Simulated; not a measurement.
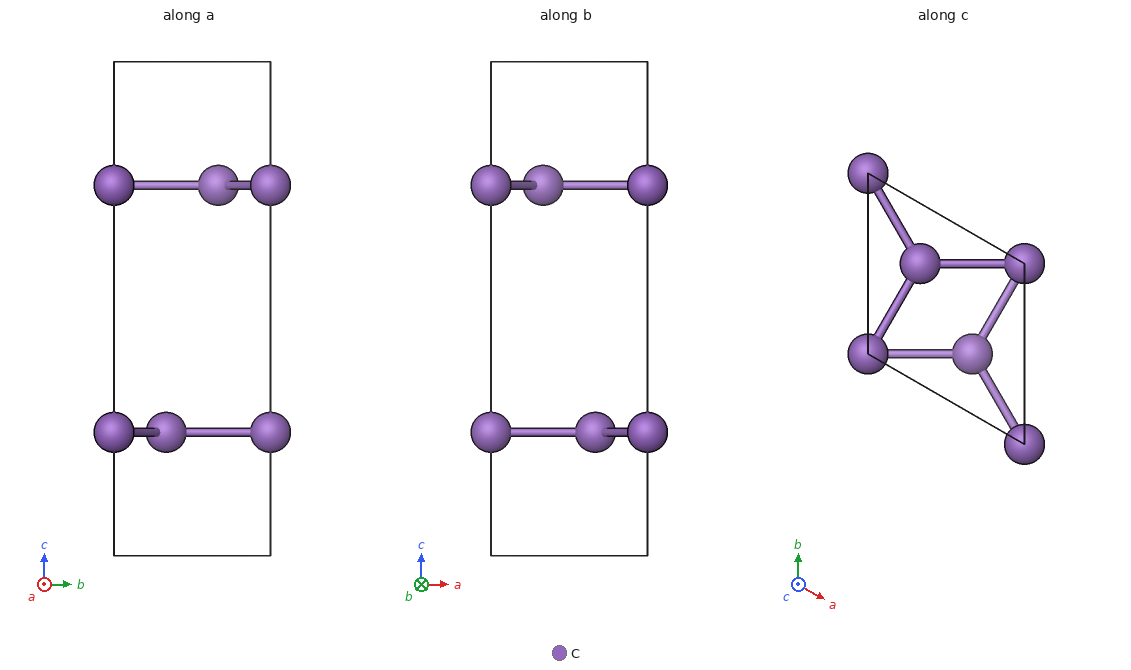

Structure drawing (ball-and-stick), viewed along the a axis, along the b axis and along the c axis. The lines enclose the conventional unit cell; boundary atoms appear with their images.

Sticks mark C–C up to 1.76 Å (cut-off distances).

The composition is C.

> To which structure type does it belong?

Graphite type.

> What is C bonded to?

Three C in a trigonal planar arrangement.

> What is the topology of the bonding, in broad terms?

The contacts within bonding distance build C layers parallel to (001).

It goes back to a structure as deposited in the Crystallography Open Database. Earlier steps of the study, as a rule a relaxation of our own, may have changed the cell and positions, so they can lie some per cent off the listed ones. A calculation with the program used it as input.

Timing: the PBE+D3(BJ) phonon run behind this took 34 min of wall time on 2 threads of Intel Xeon Platinum 8488C (Sapphire Rapids), with a peak memory of 2.3 GiB. The host was shared, and the program was a development build.
